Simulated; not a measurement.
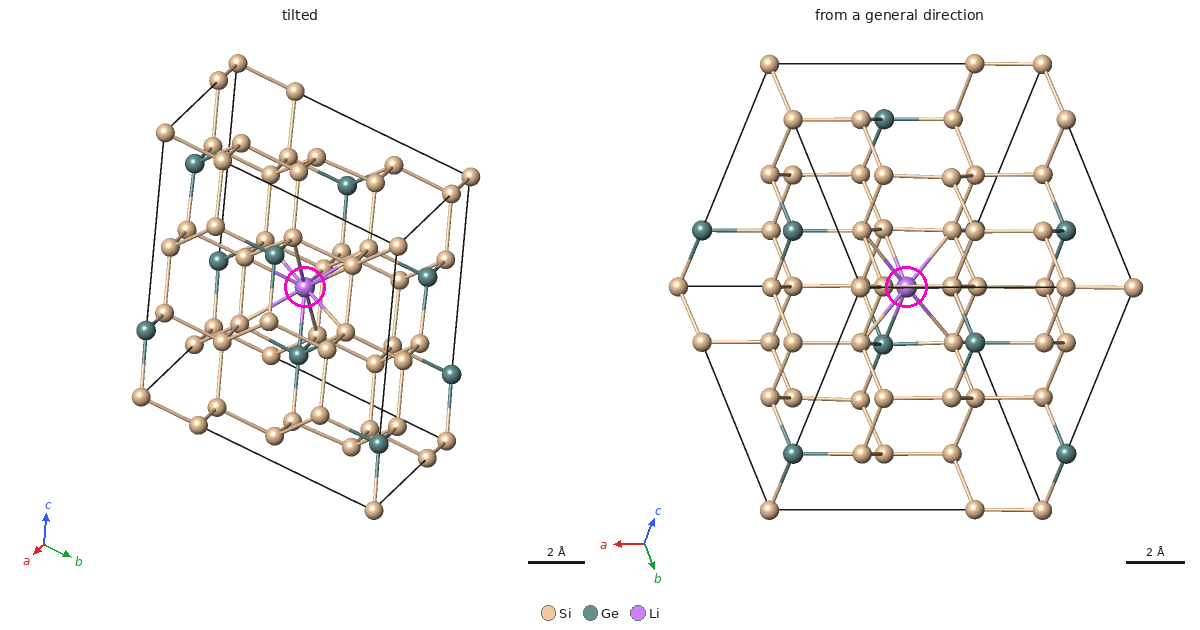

This ball-and-stick model is shown slightly off an axis and from a general direction. The wireframe shows the supercell. The host is Si₇Ge, in a cell of 32 sites, and the cell is neutral. A ring marks the defect's site.

Which defect is modelled here, and what are its neighbours?

An interstitial lithium atom. It is bonded to nine Si and one Ge (about 2.5 to 2.8 Å to Si, 2.5 Å to Ge).

The atoms were relaxed in the host's cell with DFT PBE, scalar-relativistic, plane waves, PAW.

Run time: the PBE relaxation behind this (33 atoms in its input) took 2.8 min of wall time on 4 threads of AMD EPYC 9R45 (Zen 5), with a peak memory of 3 GiB. The machine was shared with other jobs. The program was a development build.
